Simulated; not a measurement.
Run report: SiO2, molecular dynamics (part 1 of 4)

The run: molecular dynamics of SiO2 (slab, 24 atoms in the cell). Method and program: DFT PBE, scalar-relativistic, plane waves, PAW, PAW set soft_1, no spin polarisation.

The structure derives from an entry of the Crystallography Open Database. The input holds or restrains some coordinates. It belongs to a series of runs on one base structure; here: dynamics from the start.

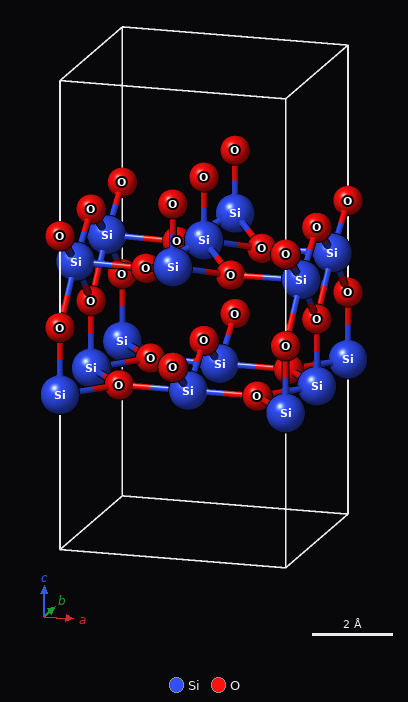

Fig. 1: The starting structure (ball-and-stick view of the cell of the calculation, with the vacuum cut short, seen slightly off an axis). An atom can appear more than once, as a periodic image.

## Results in brief

```json
{"quantity": "outcome", "value": "finished"}
{"quantity": "mean temperature over the second half", "value": "1355 K"}
{"quantity": "trajectory", "value": "80 steps, 80 fs"}
{"quantity": "ensemble", "value": "nve"}
{"quantity": "temperature in the input", "value": "1800.0 K"}
{"quantity": "time step", "value": "1 fs"}
{"quantity": "electrons treated", "value": "128"}
{"quantity": "potential energy (free energy of the electrons) (last step)", "value": "−14169.8499 eV"}
{"quantity": "Fermi energy (last step)", "value": "−0.308 eV"}
{"quantity": "largest force (length of the vector) (last step), held atoms and coordinates included", "value": "8.225 eV/Å"}
{"quantity": "hardware", "value": "1 thread of Arm Neoverse V2, 24 GiB of memory available, shared host"}
{"quantity": "wall time", "value": "10 min"}
{"quantity": "peak memory", "value": "0.77 GiB"}
```

The k-point mesh may be coarse for a cell of this size, so the results may not be converged. So short a trajectory is not equilibrated.

## Input file
```yaml
crystal:
  lattice:
    - [5.920605, 0.0, 0.0]
    - [0.0, 5.3368, 0.0]
    - [0.0, 0.0, 17.771416]
  atoms:
    - { symbol: Si, position: [0.0, 0.0, 0.0562701] }
    - { symbol: Si, position: [0.5, 0.25, 0.0562701] }
    - { symbol: O, position: [1.0, 0.0, 0.15458015] }
    - { symbol: O, position: [0.1941, 0.25, 0.0562701] }
    - { symbol: O, position: [0.5, 0.0, 0.10989063] }
    - { symbol: O, position: [0.8059, 0.25, 0.0562701] }
    - { symbol: Si, position: [0.5, 0.0, 0.2566432] }
    - { symbol: Si, position: [0.0, 0.25, 0.23172065] }
    - { symbol: O, position: [0.5, 0.0, 0.34893739] }
    - { symbol: O, position: [0.68786395, 0.25, 0.23016446] }
    - { symbol: O, position: [0.0, 0.0, 0.28877791] }
    - { symbol: O, position: [0.31213605, 0.25, 0.23016446] }
    - { symbol: Si, position: [0.0, 0.5, 0.0562701] }
    - { symbol: Si, position: [0.5, 0.75, 0.0562701] }
    - { symbol: O, position: [1.0, 0.5, 0.15458015] }
    - { symbol: O, position: [0.1941, 0.75, 0.0562701] }
    - { symbol: O, position: [0.5, 0.5, 0.10989063] }
    - { symbol: O, position: [0.8059, 0.75, 0.0562701] }
    - { symbol: Si, position: [0.5, 0.5, 0.2566432] }
    - { symbol: Si, position: [0.0, 0.75, 0.23172065] }
    - { symbol: O, position: [0.5, 0.5, 0.34893739] }
    - { symbol: O, position: [0.68786395, 0.75, 0.23016446] }
    - { symbol: O, position: [0.0, 0.5, 0.28877791] }
    - { symbol: O, position: [0.31213605, 0.75, 0.23016446] }
basis:
  ecutwfc: 420.0
kpoints:
  mp_grid: { grid: [2, 2, 1] }
hamiltonian:
  xc: pbe
  pseudopotentials: { kind: paw, paw: { folder: soft_1 } }
scf:
  occupations: { method: fermi_dirac, width: 0.05 }
  lower_state_search: "off"
md:
  timestep: 1
  n_steps: 80
  ensemble: nve
  temperature: 1800.0
  initial_velocities: maxwell_boltzmann
  seed: 490840
  constraints: [{ sites: [0, 1, 3, 5, 12, 13, 15, 17] }]
```

Run as:
```bash
dft run input.yaml --threads 1 --pin off --max-ram 3072MiB --backend cpu --events-out ev --progress --plain --runs-dir out
```

## The program's output
```
Warning: md: disabling space-group detection — thermal motion breaks the input geometry's symmetry, so no spatial operation reduces the k-mesh or symmetrises the density; time reversal is kept, so that k and −k are solved as one point where they differ and the mesh holds both, and exact exchange and, on two spinor components, a DFT+U term hold to it where the run has them: on two components no moment then forms, and a state that bears one, which a typed moment (crystal.atoms[].spin; refused beside efield: under a hybrid functional) reaches, can lie lower, under hf by electronvolts; crystal.symmetry.detect: false (a key that needs symmetry detection or time reversal refuses this as the deck is read) with time_reversal: false beside it drops time reversal too
Engine: dft, aarch64-unknown-linux-gnu
Pseudopotentials: kind: paw
Pseudopotential: Si, paw, valence charge 4, recommended cutoff 420 eV (normal), [file]
Pseudopotential: O, paw, valence charge 6, recommended cutoff 420 eV (normal), [file]
Functional definition: PBE
  parameter kappa = 0.804
  parameter beta = 0.06672455060314922
  exchange = pbe_x(kappa = kappa, mu = beta*pi^2/3)
  correlation = pbe_c(beta = beta)
Crystal: 24 atoms, lattice volume = 561.525 Å³
Basis set: ecut = 420 eV, 10957 PW (Γ), exchange–correlation on 80×72×240 points (8 copies of the dense FFT grid, shifted against one another)
Bands: 88, of which v1, the nominal top of the filled ones, is band 64 counted from 1 (63 counted from 0)
Symmetry: 1 space group operations
k-points: 4
Non-local potential: Si, projectors of the file, l = 0: 2, l = 1: 2, l = 2: 1
Non-local potential: O, projectors of the file, l = 0: 2, l = 1: 2, l = 2: 1
PAW form: soft (Blöchl's): semilocal exchange-correlation on the pseudo side does not see the compensation charge
PAW one-centre angular grid: Si, 110 points (default); XC on 64 Gauss nodes
PAW one-centre angular grid: O, 110 points (default); XC on 64 Gauss nodes
Initial density: superposition of atomic densities (neutral atoms: chi_scale 0, normalization atom)
Initial wavefunctions: pseudopotential atomic-orbital guess
Functional: x = pbe(κ = 0.804, μ = 0.2195149727645171), c = pbe(β = 0.06672455060314922)
SCF iter   1: F=—  HF=-14198.825918 eV  |F-HF|=—  |Δ(HF+E_count)|=         —  Δρ=1.23e-1  dr2=1.46e2  ethr=3.10e-3  ⟨swp⟩=7.5  Hψ=1837  notcnv=0  defer=30
preconditioner: auto → Resta (q_TF=auto, 2.132 Å⁻¹)  ε∞=2.0  [insulator: Δε(μ)=2.816 eV  Ē_g=17.509 eV  σ=0.050 eV  W_gap=1.00  n_scr=94 (ndim 8)  ℏωp=17.7 eV  f_vac=0.546  D(μ)=0.00/eV (n_scr^D=0)  ε∞_Penn≈2.0  vacuum switching on, ρ_ref=2.2e-2 e/Å³]
SCF iter   2: F=—  HF=-14250.881496 eV  |F-HF|=—  |Δ(HF+E_count)|=    5.21e1  Δρ=2.11e-1  dr2=1.62e3  ethr=3.10e-3  ⟨swp⟩=7.5  Hψ=1228  notcnv=0  defer=69  recentre
preconditioner: auto → LDOS  [metal: Δε(μ)=0.083 eV  Ē_g=13.983 eV  σ=0.050 eV  W_gap=0.35  n_scr=94 (ndim 8)  ℏωp=17.1 eV  f_vac=0.560  D(μ)=12.79/eV (n_scr^D=74)  β→1.0]
SCF iter   3: F=—  HF=-14187.697931 eV  |F-HF|=—  |Δ(HF+E_count)|=    6.32e1  Δρ=8.51e-2  dr2=1.07e2  ethr=3.10e-3  ⟨swp⟩=4.5  Hψ=955  notcnv=0  defer=62
SCF iter   4: F=—  HF=-14175.665105 eV  |F-HF|=—  |Δ(HF+E_count)|=    1.20e1  Δρ=4.09e-2  dr2=6.18e1  ethr=3.10e-3  ⟨swp⟩=4.0  Hψ=911  notcnv=0  defer=78
SCF iter   5: F=—  HF=-14171.483767 eV  |F-HF|=—  |Δ(HF+E_count)|=    4.18e0  Δρ=2.38e-2  dr2=5.17e0  ethr=3.10e-3  ⟨swp⟩=2.8  Hψ=560  notcnv=0  defer=76
SCF iter   6: F=—  HF=-14171.135894 eV  |F-HF|=—  |Δ(HF+E_count)|=   3.48e-1  Δρ=3.50e-2  dr2=1.48e1  ethr=3.10e-3  ⟨swp⟩=3.5  Hψ=491  notcnv=0  defer=67  recentre
SCF iter   7: F=—  HF=-14171.118449 eV  |F-HF|=—  |Δ(HF+E_count)|=   1.74e-2  Δρ=2.15e-2  dr2=5.73e0  ethr=3.10e-3  ⟨swp⟩=4.5  Hψ=549  notcnv=0  defer=55
SCF iter   8: F=—  HF=-14171.089503 eV  |F-HF|=—  |Δ(HF+E_count)|=   2.89e-2  Δρ=2.39e-2  dr2=5.42e0  ethr=3.10e-3  ⟨swp⟩=3.0  Hψ=446  notcnv=0  defer=61
SCF iter   9: F=—  HF=-14170.565621 eV  |F-HF|=—  |Δ(HF+E_count)|=   5.24e-1  Δρ=7.58e-3  dr2=8.87e-1  ethr=3.10e-3  ⟨swp⟩=3.2  Hψ=370  notcnv=0  defer=61
SCF iter  10: F=—  HF=-14170.553980 eV  |F-HF|=—  |Δ(HF+E_count)|=   1.16e-2  Δρ=4.32e-3  dr2=2.59e-1  ethr=6.93e-4  ⟨swp⟩=2.5  Hψ=432  notcnv=0  defer=59
SCF iter  11: F=—  HF=-14170.539928 eV  |F-HF|=—  |Δ(HF+E_count)|=   1.41e-2  Δρ=7.66e-3  dr2=5.17e-1  ethr=2.02e-4  ⟨swp⟩=3.2  Hψ=456  notcnv=0  defer=59
SCF iter  12: F=—  HF=-14170.528051 eV  |F-HF|=—  |Δ(HF+E_count)|=   1.19e-2  Δρ=4.42e-3  dr2=1.64e-1  ethr=2.02e-4  ⟨swp⟩=2.0  Hψ=419  notcnv=0  defer=59
SCF iter  13: F=—  HF=-14170.524600 eV  |F-HF|=—  |Δ(HF+E_count)|=   3.45e-3  Δρ=2.64e-3  dr2=5.40e-2  ethr=1.28e-4  ⟨swp⟩=2.0  Hψ=345  notcnv=0  defer=59
SCF iter  14: F=—  HF=-14170.523007 eV  |F-HF|=—  |Δ(HF+E_count)|=   1.59e-3  Δρ=7.87e-4  dr2=4.03e-3  ethr=4.22e-5  ⟨swp⟩=1.0  Hψ=293  notcnv=0  defer=59
SCF iter  15: F=—  HF=-14170.522964 eV  |F-HF|=—  |Δ(HF+E_count)|=   4.29e-5  Δρ=4.27e-4  dr2=1.41e-3  ethr=3.15e-6  ⟨swp⟩=1.0  Hψ=293  notcnv=0  defer=59
SCF iter  16: F=—  HF=-14170.522964 eV  |F-HF|=—  |Δ(HF+E_count)|=   7.02e-7  Δρ=1.74e-4  dr2=2.23e-4  ethr=1.10e-6  ⟨swp⟩=1.2  Hψ=297  notcnv=0  defer=59
SCF iter  17: F=—  HF=-14170.522970 eV  |F-HF|=—  |Δ(HF+E_count)|=   6.73e-6  Δρ=9.53e-5  dr2=6.68e-5  ethr=1.74e-7  ⟨swp⟩=2.0  Hψ=416  notcnv=0  defer=59
SCF iter  18: F=—  HF=-14170.522028 eV  |F-HF|=—  |Δ(HF+E_count)|=   9.42e-4  Δρ=3.22e-5  dr2=7.67e-6  ethr=5.22e-8  ⟨swp⟩=2.2  Hψ=461  notcnv=0  defer=59
SCF iter  19: F=—  HF=-14170.521974 eV  |F-HF|=—  |Δ(HF+E_count)|=   5.36e-5  Δρ=1.41e-5  dr2=1.34e-6  ethr=5.99e-9  ⟨swp⟩=2.0  Hψ=481  notcnv=0  defer=59
SCF iter  20: F=—  HF=-14170.521975 eV  |F-HF|=—  |Δ(HF+E_count)|=   7.00e-7  Δρ=9.34e-6  dr2=4.20e-7  ethr=1.05e-9  ⟨swp⟩=2.5  Hψ=501  notcnv=0  defer=59
SCF iter  21: F=—  HF=-14170.521976 eV  |F-HF|=—  |Δ(HF+E_count)|=   9.77e-7  Δρ=6.40e-6  dr2=2.12e-7  ethr=3.28e-10  ⟨swp⟩=2.8  Hψ=474  notcnv=0  defer=59
SCF iter  22: F=—  HF=-14170.521977 eV  |F-HF|=—  |Δ(HF+E_count)|=   5.92e-7  Δρ=3.10e-6  dr2=6.11e-8  ethr=1.65e-10  ⟨swp⟩=2.2  Hψ=479  notcnv=0  defer=59
SCF iter  23: F=-14170.521977 eV  HF=-14170.521977 eV  |F-HF|=3.63e-8  |Δ(HF+E_count)|=   2.71e-7  Δρ=1.48e-6  dr2=1.80e-8  ethr=1.87e-11  ⟨swp⟩=5.0  Hψ=1296  notcnv=0
SCF 1 converged in 23 iterations: F = -14170.521977 eV  dr2 = 1.80e-8
  greatest PAW one-centre occupation: 0.882 electrons in one spin orbital (limit 2), on the O atom at site 20 (counted from 0), in its partial waves of l = 0
md step     0: t =     0.00 fs  T =  1800.0 K  F+E_penalty+E_count = -14170.52197707 eV  E_kin = 3.722688 eV  conserved = -14166.79928910 eV  (23 SCF iters)
Initial density: handed on by an earlier stage of this run
Initial wavefunctions: those handed on with the density
iter 1 solved again at ethr=1.35e-3 eV; its pass at ethr=3.10e-3 eV (dr2=1.73e0 eV) is discarded
SCF iter   1: F=—  HF=-14170.525590 eV  |F-HF|=—  |Δ(HF+E_count)|=         —  Δρ=1.26e-2  dr2=1.71e0  ethr=1.35e-3  ⟨swp⟩=5.0  Hψ=1659  notcnv=0
preconditioner: auto → LDOS  [metal: Δε(μ)=0.004 eV  Ē_g=14.922 eV  σ=0.050 eV  W_gap=0.02  n_scr=94 (ndim 8)  ℏωp=17.7 eV  f_vac=0.558  D(μ)=20.15/eV (n_scr^D=154)  β→1.0]
SCF iter   2: F=—  HF=-14170.396897 eV  |F-HF|=—  |Δ(HF+E_count)|=   1.29e-1  Δρ=3.50e-3  dr2=7.18e-2  ethr=1.34e-3  ⟨swp⟩=3.2  Hψ=486  notcnv=0
SCF iter   3: F=—  HF=-14170.481621 eV  |F-HF|=—  |Δ(HF+E_count)|=   8.47e-2  Δρ=5.22e-3  dr2=2.21e-1  ethr=5.61e-5  ⟨swp⟩=3.5  Hψ=795  notcnv=0  defer=33
SCF iter   4: F=—  HF=-14170.477121 eV  |F-HF|=—  |Δ(HF+E_count)|=   4.50e-3  Δρ=1.13e-3  dr2=9.89e-3  ethr=5.61e-5  ⟨swp⟩=2.0  Hψ=349  notcnv=0  defer=44
[...]
md step     1: t =     1.00 fs  T =  1781.1 K  F+E_penalty+E_count = -14170.48237203 eV  E_kin = 3.683509 eV  conserved = -14166.79886281 eV  (14 SCF iters)
[... from here on the SCF iterations and repeated set-up lines of each step are left out, up to the last step ...]
md step     2: t =     2.00 fs  T =  1725.6 K  F+E_penalty+E_count = -14170.36695815 eV  E_kin = 3.568804 eV  conserved = -14166.79815448 eV  (14 SCF iters)
md step     3: t =     3.00 fs  T =  1638.7 K  F+E_penalty+E_count = -14170.18623997 eV  E_kin = 3.389006 eV  conserved = -14166.79723369 eV  (13 SCF iters)
md step     4: t =     4.00 fs  T =  1527.0 K  F+E_penalty+E_count = -14169.95427981 eV  E_kin = 3.158107 eV  conserved = -14166.79617253 eV  (13 SCF iters)
md step     5: t =     5.00 fs  T =  1398.6 K  F+E_penalty+E_count = -14169.68753330 eV  E_kin = 2.892491 eV  conserved = -14166.79504270 eV  (8 SCF iters)
md step     6: t =     6.00 fs  T =  1261.9 K  F+E_penalty+E_count = -14169.40364012 eV  E_kin = 2.609715 eV  conserved = -14166.79392476 eV  (6 SCF iters)
md step     7: t =     7.00 fs  T =  1125.3 K  F+E_penalty+E_count = -14169.12014836 eV  E_kin = 2.327248 eV  conserved = -14166.79289996 eV  (6 SCF iters)
md step     8: t =     8.00 fs  T =   996.6 K  F+E_penalty+E_count = -14168.85320948 eV  E_kin = 2.061166 eV  conserved = -14166.79204327 eV  (4 SCF iters)
md step     9: t =     9.00 fs  T =   882.4 K  F+E_penalty+E_count = -14168.61636513 eV  E_kin = 1.824950 eV  conserved = -14166.79141467 eV  (4 SCF iters)
md step    10: t =    10.00 fs  T =   787.4 K  F+E_penalty+E_count = -14168.41959429 eV  E_kin = 1.628548 eV  conserved = -14166.79104626 eV  (12 SCF iters)
md step    11: t =    11.00 fs  T =   714.6 K  F+E_penalty+E_count = -14168.26879321 eV  E_kin = 1.477857 eV  conserved = -14166.79093649 eV  (5 SCF iters)
md step    12: t =    12.00 fs  T =   664.7 K  F+E_penalty+E_count = -14168.16578155 eV  E_kin = 1.374730 eV  conserved = -14166.79105173 eV  (5 SCF iters)
md step    13: t =    13.00 fs  T =   637.0 K  F+E_penalty+E_count = -14168.10881175 eV  E_kin = 1.317476 eV  conserved = -14166.79133571 eV  (5 SCF iters)
md step    14: t =    14.00 fs  T =   629.4 K  F+E_penalty+E_count = -14168.09343014 eV  E_kin = 1.301706 eV  conserved = -14166.79172404 eV  (6 SCF iters)
md step    15: t =    15.00 fs  T =   638.9 K  F+E_penalty+E_count = -14168.11346712 eV  E_kin = 1.321307 eV  conserved = -14166.79216028 eV  (4 SCF iters)
md step    16: t =    16.00 fs  T =   662.1 K  F+E_penalty+E_count = -14168.16192454 eV  E_kin = 1.369318 eV  conserved = -14166.79260642 eV  (4 SCF iters)
md step    17: t =    17.00 fs  T =   695.6 K  F+E_penalty+E_count = -14168.23159830 eV  E_kin = 1.438552 eV  conserved = -14166.79304670 eV  (5 SCF iters)
md step    18: t =    18.00 fs  T =   735.9 K  F+E_penalty+E_count = -14168.31537834 eV  E_kin = 1.521894 eV  conserved = -14166.79348405 eV  (6 SCF iters)
md step    19: t =    19.00 fs  T =   779.6 K  F+E_penalty+E_count = -14168.40627624 eV  E_kin = 1.612346 eV  conserved = -14166.79393012 eV  (5 SCF iters)
md step    20: t =    20.00 fs  T =   823.4 K  F+E_penalty+E_count = -14168.49731511 eV  E_kin = 1.702923 eV  conserved = -14166.79439200 eV  (14 SCF iters)
md step    21: t =    21.00 fs  T =   863.8 K  F+E_penalty+E_count = -14168.58144572 eV  E_kin = 1.786580 eV  conserved = -14166.79486580 eV  (7 SCF iters)
md step    22: t =    22.00 fs  T =   897.6 K  F+E_penalty+E_count = -14168.65163965 eV  E_kin = 1.856309 eV  conserved = -14166.79533074 eV  (6 SCF iters)
md step    23: t =    23.00 fs  T =   921.4 K  F+E_penalty+E_count = -14168.70125285 eV  E_kin = 1.905507 eV  conserved = -14166.79574559 eV  (4 SCF iters)
md step    24: t =    24.00 fs  T =   932.5 K  F+E_penalty+E_count = -14168.72467865 eV  E_kin = 1.928627 eV  conserved = -14166.79605190 eV  (5 SCF iters)
md step    25: t =    25.00 fs  T =   929.4 K  F+E_penalty+E_count = -14168.71824207 eV  E_kin = 1.922064 eV  conserved = -14166.79617776 eV  (6 SCF iters)
md step    26: t =    26.00 fs  T =   911.5 K  F+E_penalty+E_count = -14168.68123213 eV  E_kin = 1.885180 eV  conserved = -14166.79605262 eV  (7 SCF iters)
md step    27: t =    27.00 fs  T =   880.6 K  F+E_penalty+E_count = -14168.61689553 eV  E_kin = 1.821271 eV  conserved = -14166.79562420 eV  (4 SCF iters)
md step    28: t =    28.00 fs  T =   840.5 K  F+E_penalty+E_count = -14168.53313081 eV  E_kin = 1.738248 eV  conserved = -14166.79488327 eV  (5 SCF iters)
md step    29: t =    29.00 fs  T =   797.2 K  F+E_penalty+E_count = -14168.44254536 eV  E_kin = 1.648661 eV  conserved = -14166.79388457 eV  (5 SCF iters)
md step    30: t =    30.00 fs  T =   758.5 K  F+E_penalty+E_count = -14168.36152581 eV  E_kin = 1.568768 eV  conserved = -14166.79275763 eV  (12 SCF iters)
md step    31: t =    31.00 fs  T =   733.2 K  F+E_penalty+E_count = -14168.30809379 eV  E_kin = 1.516382 eV  conserved = -14166.79171171 eV  (4 SCF iters)
md step    32: t =    32.00 fs  T =   729.0 K  F+E_penalty+E_count = -14168.29864964 eV  E_kin = 1.507655 eV  conserved = -14166.79099470 eV  (4 SCF iters)
```
